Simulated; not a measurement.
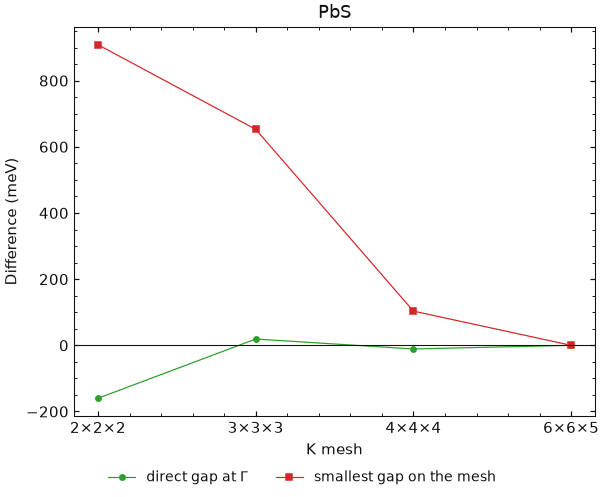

Gaps of PbS, space group P1, 2 atoms in the cell, atoms moved at random, drawn with an rms of 0.05 Å (a = 4.09 Å, b = 4.09 Å, c = 3.79 Å, α = 90.00°, β = 90.00°, γ = 120.00°) as the k mesh is raised, all else fixed. The plot shows differences from the last run. Method: r2SCAN, built-in PAW, no spin polarisation, no spin-orbit coupling, 500 eV cutoff, cold smearing of 0.05 eV.

> Which k mesh is enough for 10 meV?

The direct gap at Γ starts −160 meV from the last run and still moves by 11 meV in the last step, from 4×4×4 to 6×6×5. The smallest gap on the mesh also hangs on how near the points fall to the band edges: over the last three meshes it lies between 0.172 and 0.825 eV, so it isn't settled to 10 meV.

| k mesh | direct gap at Γ (eV) | smallest gap on the mesh (eV) |
| --- | --- | --- |
| 2×2×2 | 4.956 | 1.081 |
| 3×3×3 | 5.135 | 0.825 |
| 4×4×4 | 5.105 | 0.275 |
| 6×6×5 | 5.116 | 0.172 |

Spin-orbit coupling is left out, which matters for Pb. The PAW data sets were made with another functional. The cell comes from a database of computed structures, and whether it is the stable form of this composition wasn't checked.

Run times: 4 timed runs behind this needed 3.9 to 22 s of wall time each, on 2 threads of Intel Xeon at 2.5 GHz (Skylake/Cascade Lake). Launch command: `dft run input.yaml --threads 2 --pin off --max-ram 5632MiB --backend cpu --events-out ev --progress --plain --runs-dir out`. The hosts were shared, and the program was a development build.
